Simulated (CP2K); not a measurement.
# Sr₂H₃I: single-point calculation

- system: Sr₂H₃I (P-3m1, 6 atoms in the cell)
- method: DFT, PBE, Gaussian and plane waves, basis SZV-MOLOPT-SR-GTH, GTH potentials (CP2K 2026.2)

The structure derives from a Materials Project entry. The geometry comes from this level: r2SCAN (a point of a series of volumes). It belongs to a series of runs on one base structure; here: volume -12%.

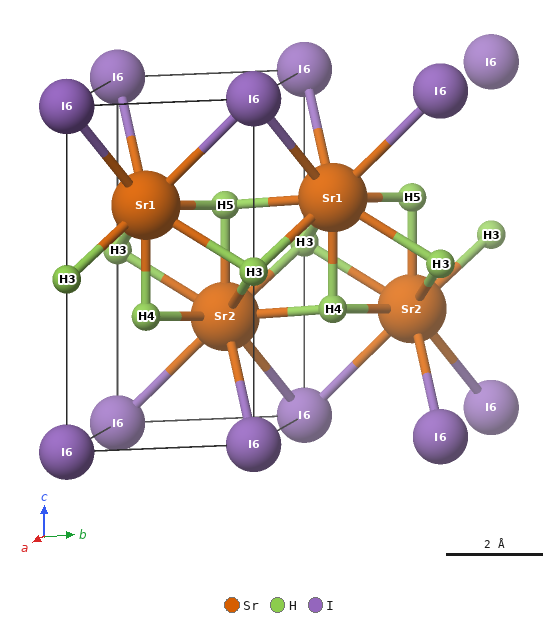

*The structure (ball-and-stick view of the cell of the calculation, repeated 1 × 2 × 1, seen slightly off an axis; atoms are numbered from 1 in the order of the input). An atom can appear more than once, as a periodic image.*

### Input
```
&GLOBAL
 PROJECT run
 RUN_TYPE ENERGY_FORCE
 PRINT_LEVEL LOW
&END GLOBAL
&FORCE_EVAL
 METHOD QS
 STRESS_TENSOR ANALYTICAL
 &DFT
  BASIS_SET_FILE_NAME BASIS_MOLOPT
  POTENTIAL_FILE_NAME GTH_POTENTIALS
  &QS
   EXTRAPOLATION USE_GUESS
  &END QS
  &MGRID
   CUTOFF 350
   REL_CUTOFF 50
  &END MGRID
  &XC
   &XC_FUNCTIONAL PBE
   &END XC_FUNCTIONAL
  &END XC
  &KPOINTS
   SCHEME MONKHORST-PACK 5 5 3
   SYMMETRY F
   FULL_GRID F
  &END KPOINTS
  &SCF
   ADDED_MOS 12
   EPS_SCF 1e-6
   MAX_SCF 80
   &DIAGONALIZATION
   &END DIAGONALIZATION
   &MIXING
    METHOD BROYDEN_MIXING
    ALPHA 0.3
   &END MIXING
   &SMEAR
    METHOD FERMI_DIRAC
    ELECTRONIC_TEMPERATURE [K] 232
   &END SMEAR
   &PRINT
    &ITERATION_INFO
    &END ITERATION_INFO
   &END PRINT
  &END SCF
 &END DFT
 &SUBSYS
  &CELL
   A 4.05962441 0.00000000 0.00000000
   B -2.02981221 3.51573787 0.00000000
   C 0.00000000 -0.00000000 7.35370448
  &END CELL
  &COORD
   SCALED
   Sr 0.66666667 0.33333333 0.67852278
   Sr 0.33333333 0.66666667 0.32147722
   H -0.00000000 -0.00000000 0.50000000
   H 0.66666667 0.33333333 0.35681251
   H 0.33333333 0.66666667 0.64318749
   I -0.00000000 -0.00000000 0.00000000
  &END COORD
  &KIND Sr
   BASIS_SET SZV-MOLOPT-SR-GTH
   POTENTIAL GTH-PBE
  &END KIND
  &KIND H
   BASIS_SET SZV-MOLOPT-SR-GTH
   POTENTIAL GTH-PBE
  &END KIND
  &KIND I
   BASIS_SET SZV-MOLOPT-SR-GTH
   POTENTIAL GTH-PBE
  &END KIND
 &END SUBSYS
 &PRINT
  &STRESS_TENSOR
  &END STRESS_TENSOR
  &FORCES
  &END FORCES
 &END PRINT
&END FORCE_EVAL
```

Launched with:
```bash
cp2k.psmp -i run.inp
```

### Log
```
zxf52h

 CP2K| version string:                                       CP2K version 2026.2
 CP2K|            -lib tblite libvori libbqb
 CP2K| Input file name                                                   run.inp

 GLOBAL| Force Environment number                                              1
 GLOBAL| Cholesky decomposition library                                ScaLAPACK
 GLOBAL| Direct generalized diagonalization requested                          F
 GLOBAL| Matrix multiplication library                                 ScaLAPACK

 GENERATE|  Preliminary Number of Bonds generated:                             0
 GENERATE|  Achieved consistency in connectivity generation.

 *******************************************************************************
 *******************************************************************************
 **                                                                           **
 **     #####                         ##              ##                      **
 **    ##   ##            ##          ##              ##                      **
 **   ##     ##                       ##            ######                    **
 **   ##     ##  ##   ##  ##   #####  ##  ##   ####   ##    #####    #####    **
 **   ##     ##  ##   ##  ##  ##      ## ##   ##      ##   ##   ##  ##   ##   **
 **   ##  ## ##  ##   ##  ##  ##      ####     ###    ##   ######   ######    **
 **    ##  ###   ##   ##  ##  ##      ## ##      ##   ##   ##       ##        **
 **     #######   #####   ##   #####  ##  ##  ####    ##    #####   ##        **
 **           ##                                                    ##        **
 **                                                                           **
 **                                                ... make the atoms dance   **
 **                                                                           **
 **                      J. Chem. Phys. 152, 194103 (2020)                    **
 **                                                                           **
 *******************************************************************************

 *** available. The full set of unoccupied MOs will be used. Use           ***
 *** 'ADDED_MOS -1' to always use all available MOs and to get rid of this ***
 *** warning.                                                              ***

 TOTAL NUMBERS AND MAXIMUM NUMBERS

  Total number of            - Atomic kinds:                                   3
                             - Atoms:                                          6
                             - Shell sets:                                     6
                             - Shells:                                        11
                             - Primitive Cartesian functions:                 32
                             - Cartesian basis functions:                     17
                             - Spherical basis functions:                     17

  Maximum angular momentum of- Orbital basis functions:                        1
                             - Local part of the GTH pseudopotential:          2
                             - Non-local part of the GTH pseudopotential:      4

 SCF PARAMETERS         Density guess:                                    ATOMIC
                        --------------------------------------------------------
                        max_scf:                                              80
                        max_scf_history:                                       0
                        max_diis:                                              4
                        --------------------------------------------------------
                        eps_scf:                                        1.00E-06
                        eps_scf_history:                                0.00E+00
                        eps_diis:                                       1.00E-01
                        eps_eigval:                                     1.00E-05
                        --------------------------------------------------------
                        level_shift [a.u.]:                             0.000000
                        added MOs                                         2    0
                        --------------------------------------------------------
                        Mixing method:                            BROYDEN_MIXING
                                                charge density mixing in g-space
                        --------------------------------------------------------
                        Smear method:                                FERMI_DIRAC
                        Electronic temperature [K]:                        232.0
                        Electronic temperature [a.u.]:                  7.35E-04
                        Accuracy threshold:                             1.00E-10
                        --------------------------------------------------------
                        No outer SCF

 Extrapolation method: initial_guess

 Number of electrons:                                                         30
 Number of occupied orbitals:                                                 15
 Number of molecular orbitals:                                                17

 Number of orbital functions:                                                 17
 Number of independent orbital functions:                                     17

 SCF WAVEFUNCTION OPTIMIZATION

  ------------------------------------------------------------------------------
     1 NoMix/Diag. 0.30E+00    0.2     1.43221771       -74.9122517319 -7.49E+01
     2 Broy./Diag. 0.30E+00    0.4     0.15762265       -73.6392231803  1.27E+00
     3 Broy./Diag. 0.30E+00    0.4     0.39835235       -74.1495251839 -5.10E-01
     4 Broy./Diag. 0.30E+00    0.4     0.03549253       -74.1767486831 -2.72E-02
     5 Broy./Diag. 0.30E+00    0.4     0.01127053       -74.2568532801 -8.01E-02
     6 Broy./Diag. 0.30E+00    0.4     0.00383261       -74.2609025265 -4.05E-03
     7 Broy./Diag. 0.30E+00    0.4     0.00168377       -74.2551675859  5.73E-03
     8 Broy./Diag. 0.30E+00    0.4     0.00104427       -74.2537240961  1.44E-03
     9 Broy./Diag. 0.30E+00    0.4     0.00023830       -74.2533964170  3.28E-04
    10 Broy./Diag. 0.30E+00    0.4     0.00014446       -74.2531226035  2.74E-04
    11 Broy./Diag. 0.30E+00    0.4     0.00000713       -74.2531958066 -7.32E-05
    12 Broy./Diag. 0.30E+00    0.4     0.00000945       -74.2533489267 -1.53E-04
    13 Broy./Diag. 0.30E+00    0.4     0.00000973       -74.2533688043 -1.99E-05
    14 Broy./Diag. 0.30E+00    0.4     0.00000235       -74.2533708598 -2.06E-06
    15 Broy./Diag. 0.30E+00    0.4     0.00000071       -74.2533709999 -1.40E-07

  *** SCF run converged in    15 steps ***

  Electronic density on regular grids:        -29.9999999947        0.0000000053
  Core density on regular grids:               29.9999999964       -0.0000000036
  Total charge density on r-space grids:        0.0000000016
  Total charge density g-space grids:           0.0000000016

  Overlap energy of the core charge distribution:               0.00000000000000
  Self energy of the core charge distribution:               -146.45421272927175
  Core Hamiltonian energy:                                     34.45719903508861
  Hartree energy:                                              50.39358805782219
  Exchange-correlation energy:                                -12.64994536350291
  Electronic entropic energy:                                  -0.00000000000000
  Fermi energy:                                                 0.42104912192201

  Total energy:                                               -74.25337099986383
  Total energy (extrapolated to T->0):                        -74.25337099986383

 ENERGY| Total FORCE_EVAL ( QS ) energy [hartree]            -74.253367515246339

 FORCES| Atomic forces [hartree/bohr]
 FORCES|   Atom     x               y               z               |f|
 FORCES|      1  9.98255395E-08 -4.52733265E-08  1.66466138E-02   1.66466138E-02
 FORCES|      2 -9.98255967E-08  5.47139982E-08 -1.66466797E-02   1.66466797E-02
 FORCES|      3 -3.31872825E-14  1.02071302E-09 -2.27276036E-07   2.27278328E-07
 FORCES|      4  1.11709582E-07 -8.48723048E-08 -7.92716275E-03   7.92716275E-03
 FORCES|      5 -1.11709579E-07  8.42994744E-08  7.92720165E-03   7.92720165E-03
 FORCES|      6 -2.13449296E-15 -9.89005097E-09  2.54274095E-07   2.54466360E-07
 FORCES| Sum    -8.89043474E-14 -1.49663550E-12 -6.83445568E-12
 FORCES| Total atomic force                                       6.99697122E-12

 STRESS| Analytical stress tensor [bar]
 STRESS|                        x                   y                   z
 STRESS|      x        1.40905375020E+05  -6.29767268846E+00   2.73261201716E-02
 STRESS|      y       -6.29767268846E+00   1.40897804783E+05   6.32427138965E-02
 STRESS|      z        2.73261201716E-02   6.32427138965E-02   2.16852372658E+05
 STRESS| 1/3 Trace                                             1.66218517487E+05
 STRESS| Determinant                                           4.30522609857E+15

 STRESS| Eigenvectors and eigenvalues of the analytical stress tensor [bar]
 STRESS|                        1                   2                   3
 STRESS| Eigenvalues   1.40894242262E+05   1.40908937541E+05   2.16852372658E+05
 STRESS|      x           0.492367964449      0.870387148104      0.000000359736
 STRESS|      y           0.870387148103     -0.492367964449      0.000000832609
 STRESS|      z          -0.000000901815      0.000000096840      1.000000000000
```

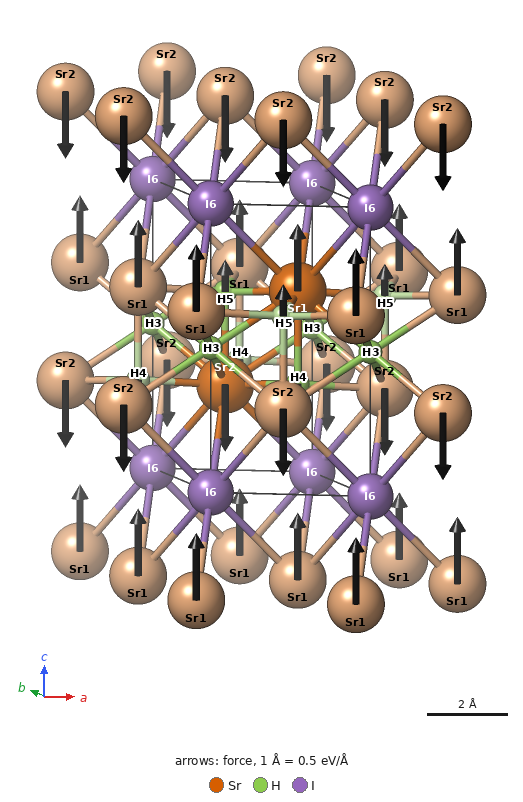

*Forces on the atoms as black arrows (ball-and-stick view of the cell of the calculation, seen slightly off an axis; neighbours outside the cell are drawn fainter; atoms are numbered from 1 in the order of the input).*

The largest act on Sr1, Sr2 (0.86 eV/Å); H4, H5 (0.41 eV/Å). The geometry is not a stationary point of this energy.

### Summary

| quantity | value |
| --- | --- |
| outcome | converged |
| space group (tolerance 0.01 Å) | P-3m1 (164) |
| free energy | −2020.5370 eV |
| pressure | 16.62 GPa |
| largest force (length of the vector) | 0.856 eV/Å |
| hardware | 2 threads of Arm Neoverse V2, 24 GiB of memory available, shared host |
| wall time | 6.3 s (CPU time 11 s) |
| peak memory | 0.24 GiB |

### Notes

The cell is under a pressure of 16.6 GPa at this level, so it is not at its volume of zero pressure.
